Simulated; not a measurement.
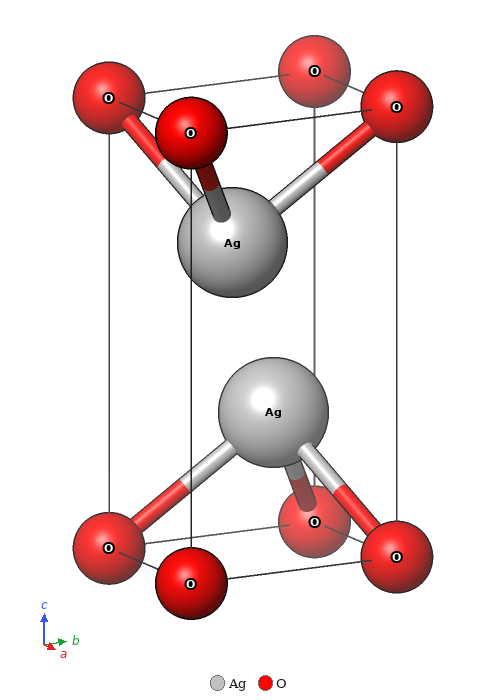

Crystal structure, ball-and-stick style, seen slightly off an axis. Lines trace the edges of the conventional unit cell.

Unit-cell dimensions: a = 3.18 Å, b = 3.18 Å, c = 4.87 Å, α = 90.00°, β = 90.00°, γ = 120.00°.

> Formula?

Ag2O. The cell holds 2 Ag, 1 O, counting shared atoms by their share.

> What space-group symmetry does the structure have?

P-3m1 (No. 164), with Ag on 2d and O on 1a.

> Describe the coordination of Ag.

Each Ag has three O in a trigonal pyramidal arrangement at about 2.3 Å. Some metal-metal contacts may not be counted.

Its origin is a structure as deposited in the Crystallography Open Database. Earlier steps of the study may have refined or changed the cell and positions. It was run through an electronic-structure code as a DFT input.

Cost: the r2SCAN single point behind this (3 atoms in its input) took 6.4 s (wall time) on 2 threads (processor not recorded). The program was a development build.
